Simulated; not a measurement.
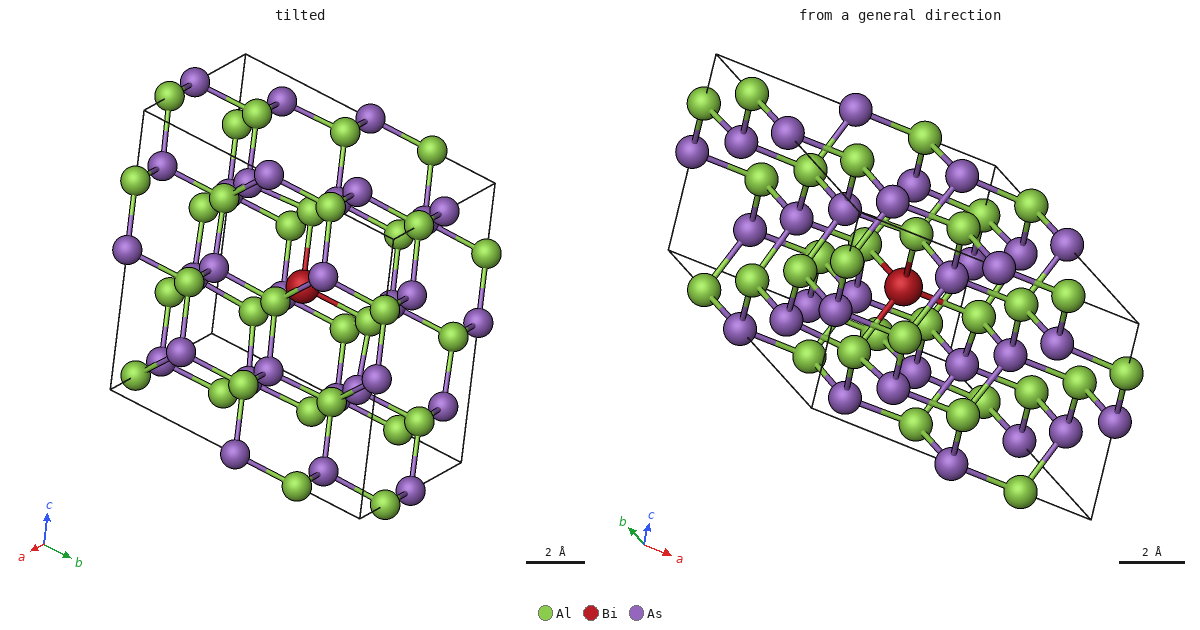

The figure gives a ball-and-stick picture of the atoms, viewed slightly off an axis and from a general direction. The frame is the supercell; atoms at its boundary are shown with their periodic copies. The host is AlAs, in a cell of 32 sites, and the cell is neutral.

> How does this supercell depart from the perfect host?

Bismuth on an arsenic site (a substitutional impurity). It is bonded to four Al in a tetrahedral arrangement at about 2.7 Å.

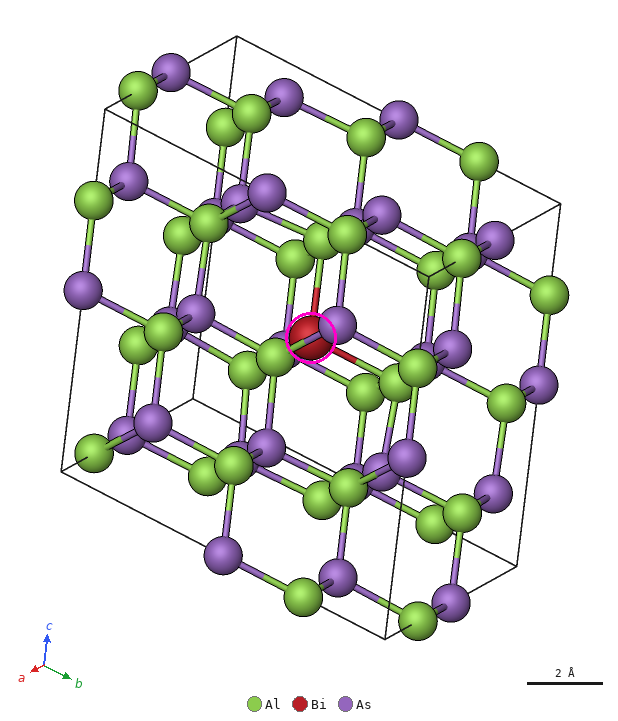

The same cell with a ring at the defect's site.

The atoms were relaxed in the host's cell with DFT PBE, scalar-relativistic, plane waves, PAW.

Time and hardware: the PBE relaxation behind this (32 atoms in its input) needed 2 min (wall time) on 4 threads of Arm Neoverse V1, with a peak memory of 2.6 GiB. The machine was shared, and the program was a development build.
